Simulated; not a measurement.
**Sn: 5 runs along one coordinate**

System: Sn (I4/mmm, 1 atom in the cell).
Method: DFT PBEsol, scalar-relativistic, plane waves, PAW, no spin polarisation.

The 5 runs differ only in the geometry, by a strain of the cell at fixed fractional positions. Against run 3, the strain is εzz = η. The structure derives from an entry of the Crystallography Open Database.

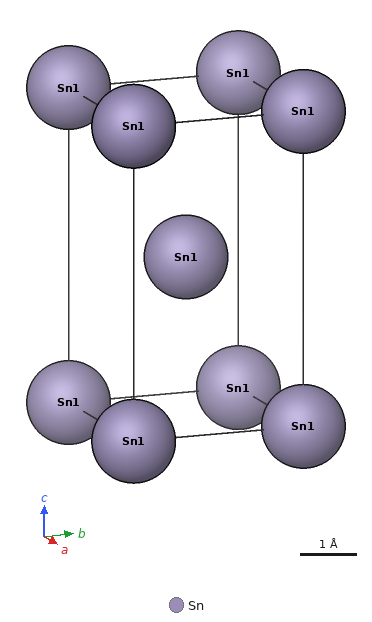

Figure 1. The structure of run 3 (spheres-only view of the cell 2 times as large as that of the calculation, set on its symmetry axes, seen slightly off an axis; atoms are numbered from 1 in the order of the input). An atom can appear more than once, as a periodic image.

### Input of run 3
```yaml
crystal:
  lattice:
    - [-1.6384725, 1.6384725, 2.91565]
    - [1.6384725, -1.6384725, 2.91565]
    - [1.6384725, 1.6384725, -2.91565]
  atoms:
    - { symbol: Sn, position: [0.0, 0.0, 0.0] }
basis:
  ecutwfc: 420
kpoints:
  mp_grid: { grid: [20, 20, 20] }
hamiltonian:
  xc: pbesol
scf:
  occupations: { method: gaussian, width: 0.15 }
output:
  forces: true
  stress: true
  eigenvalues: true
```

Command:
```bash
dft run input.yaml --threads 1 --pin off --max-ram 2560MiB --backend cpu --events-out ev --progress --plain --runs-dir out
```

Lattice vectors (Å) and fractional positions of run 3:
```
  -1.638472    1.638472    2.915650
   1.638472   -1.638472    2.915650
   1.638472    1.638472   -2.915650
Sn  0.000000  0.000000  0.000000
```

Run 2 differs from it as follows:
```diff
-    - [-1.6384725, 1.6384725, 2.91565]
-    - [1.6384725, -1.6384725, 2.91565]
-    - [1.6384725, 1.6384725, -2.91565]
+    - [-1.6384725, 1.6384725, 2.87191525]
+    - [1.6384725, -1.6384725, 2.87191525]
+    - [1.6384725, 1.6384725, -2.87191525]
```

### Results, with one run withheld

```tsv
run	strain parameter η (%)	free energy per atom, from the lowest run given (meV)	pressure (GPa)
1	−3.0000	0.00	−5.30
2	−1.5000	?	?
3	0.0000	37.84	−5.95
4	1.5000	58.01	−6.21
5	3.0000	79.12	−6.45
```

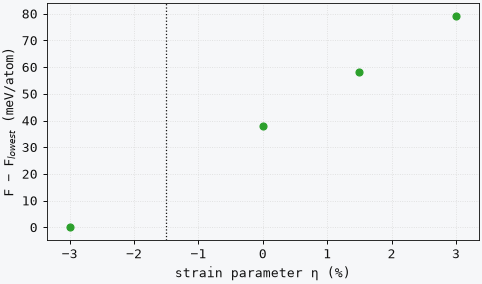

Figure 2. Free energy per atom of the runs given; the dotted line marks run 2.

Fit the runs given and predict run 2.

A quadratic polynomial in the coordinate, fitted to the 4 runs given, misses them by at most 0.02 meV per atom. With x = η − 0.3750, it reads F = 42.794 + 13.329 x + 0.19273 x² (meV per atom). At run 2 it gives 18.48 meV per atom, and the run itself gives 18.51. The fit has no minimum inside this range.

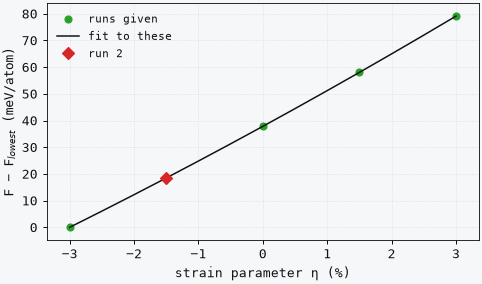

Figure 3. The fit and the withheld run.

### Output, shortened to warnings, some set-up lines, iterations and results (run 2)
```
Basis set: ecut = 420 eV, 605 PW (Γ), exchange–correlation on 50×50×50 points (8 copies of the dense FFT grid, shifted against one another)
Symmetry: 16 space group operations
k-points: 641 of 8000
Initial density: superposition of atomic densities (neutral atoms: chi_scale 0, normalization atom), corrected by the library's trained network
[...]
SCF iter   1: F=—  HF=-5949.653841 eV  |F-HF|=—  |Δ(HF+E_count)|=         —  Δρ=2.52e-3  dr2=1.13e-3  ethr=1.77e-3  ⟨swp⟩=5.0  Hψ=41059  notcnv=0
SCF iter   2: F=—  HF=-5949.652762 eV  |F-HF|=—  |Δ(HF+E_count)|=   1.08e-3  Δρ=1.25e-3  dr2=3.21e-4  ethr=8.08e-6  ⟨swp⟩=1.9  Hψ=12827  notcnv=0
SCF iter   3: F=—  HF=-5949.652663 eV  |F-HF|=—  |Δ(HF+E_count)|=   9.95e-5  Δρ=1.88e-4  dr2=8.92e-6  ethr=2.29e-6  ⟨swp⟩=2.0  Hψ=11425  notcnv=0
SCF iter   4: F=—  HF=-5949.652660 eV  |F-HF|=—  |Δ(HF+E_count)|=   2.86e-6  Δρ=1.65e-4  dr2=7.25e-6  ethr=6.37e-8  ⟨swp⟩=2.0  Hψ=11452  notcnv=0
SCF iter   5: F=—  HF=-5949.652656 eV  |F-HF|=—  |Δ(HF+E_count)|=   4.35e-6  Δρ=6.42e-5  dr2=1.28e-6  ethr=5.18e-8  ⟨swp⟩=2.6  Hψ=12053  notcnv=0
SCF iter   6: F=-5949.652655 eV  HF=-5949.652655 eV  |F-HF|=1.17e-7  |Δ(HF+E_count)|=   9.10e-7  Δρ=1.57e-5  dr2=8.57e-8  ethr=7.14e-10  ⟨swp⟩=4.4  Hψ=33380  notcnv=0
SCF 1 converged in 6 iterations: F = -5949.652655 eV  dr2 = 8.57e-8
SCF converged after 6 iterations
Free energy (F): -5949.652655 eV
Harris-Foulkes:  -5949.652655 eV  (|F-HF|=1.17e-7)
Internal energy: -5949.645733 eV  (E = F + TS)
E sigma→0 (E₀):  -5949.649194 eV
Entropy (-TS):   -0.006921 eV (-6.921 meV/atom)
Fermi energy:    8.978945 eV
--- Per-component energies (eV) ---
  E_band       = -105.742980
  E_kinetic    = 184.880846
  E_local      = -917.115202  (includes V_loc(G=0)·N_el)
  E_nonlocal   = -31.049731
  E_hartree    = 552.652195
  E_xc         = -378.896389
  E_vxc        = -96.238581  (∫ρ·V_xc dr)
  E_paw        = -4063.130427  (= ΣΔE_a)
  E_vpaw       = -351.538338  (= ΣTr[D̂ρ^β])
  E_aug_tail   = -0.000000  (compensation charges beyond the density's cutoff)
  E_ewald      = -1297.271863
  E_core_change = 0.284840  (= ΣΔE_core)
  E_smearing   = -0.006921  (= −TS)
  E_closure    = -0.000000  (closes the sum)
  Σ components = -5949.652655   (vs F -5949.652655, Δ=0.00e0)
--- Forces (eV/Å), atoms counted from 1 ---
  atom   1  Sn     0.00000000     0.00000000    -0.00000000
  max |Σ_I F_I| component: 1.58e-30 eV/Å
--- Stress (GPa, compression-positive) ---
       -5.233783       0.000000       0.000000
        0.000000      -5.233783       0.000000
        0.000000       0.000000      -6.467121
  P = ⅓ Tr σ = -5.6449 GPa (-56.449 kbar)
```

Timing: 5 timed runs behind this (PBEsol single point) took 18 to 27 s of wall time each (median 19 s), on one thread of Intel Xeon at 2.5 GHz (Skylake/Cascade Lake). The hosts were shared, and the program was a development build.
